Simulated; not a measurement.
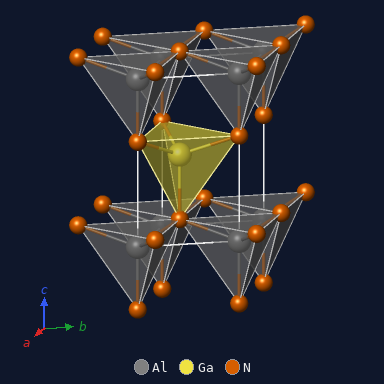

System: AlGaN₂, space group P3m1 (No. 156). The picture shows the cell.

Input of the run:
```
crystal:
  lattice:
    - [3.0440583328, 0.0, 0.0]
    - [-1.5220291664, 2.6362318468, 0.0]
    - [0.0, 0.0, 4.9240332844]
  atoms:
    - { symbol: Al, position: [0.0, 0.0, 0.9999647226] }
    - { symbol: Ga, position: [0.6666666667, 0.3333333333, 0.4969884948] }
    - { symbol: "N", position: [0.6666666667, 0.3333333333, 0.1124028797] }
    - { symbol: "N", position: [0.0, 0.0, 0.6270439128] }
basis:
  ecutwfc: 420
kpoints:
  mp_grid: { grid: [12, 12, 6] }
hamiltonian:
  xc: lda
scf:
  occupations: { method: fixed }
output:
  forces: true
  stress: true
  eigenvalues: true
  polarization: {}
elastic:
  mode: relaxed_ion
  stencil: two_point
```

Run as:
```bash
dft run input.yaml --threads 1 --pin off --max-ram 3072MiB --backend cpu --events-out ev --progress --plain --runs-dir out
```

Calculation: proper piezoelectric stress tensor of an insulator from Berry phases at small strains, Voigt columns xx yy zz yz xz xy, Cartesian axes of the cell vectors; plane waves with PAW datasets, Γ-centred k mesh. Level: LDA, no spin polarisation.

```csv
setting,value
wave cutoff,420 eV
k mesh,12×12×6
occupations,fixed
pressure,18 GPa
ions,relaxed
strain amplitude,0.002
```

What does the calculation give for the piezoelectric tensor e in Voigt notation?

The largest component is e33 = −1.68 C/m². Eight components exceed 1 % of the largest: e15 = 0.55, e16 = −0.04, e21 = −0.04, e22 = 0.04, e24 = 0.55, e31 = 0.80, e32 = 0.80, e33 = −1.68 C/m².

```json
{"": "x", "xx": "0.00", "yy": "0.00", "zz": "0.00", "yz": "0.00", "xz": "0.55", "xy": "-0.04"}
{"": "y", "xx": "-0.04", "yy": "0.04", "zz": "0.00", "yz": "0.55", "xz": "0.00", "xy": "0.00"}
{"": "z", "xx": "0.80", "yy": "0.80", "zz": "-1.68", "yz": "0.00", "xz": "0.00", "xy": "0.00"}
```

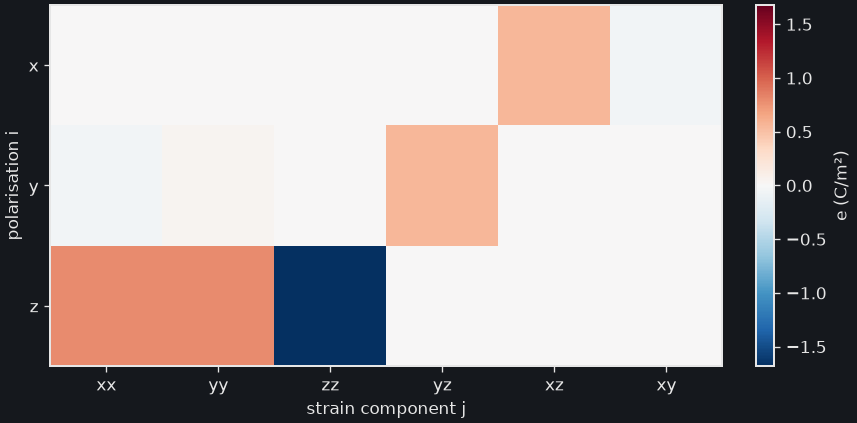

The LDA elastic-constant run behind this (4 atoms in its input) took 4.3 min (wall time) on one thread of Intel Xeon 6975P-C (Granite Rapids), with a peak memory of 0.62 GiB. The host was shared, so the time is rough. The program was a development build.
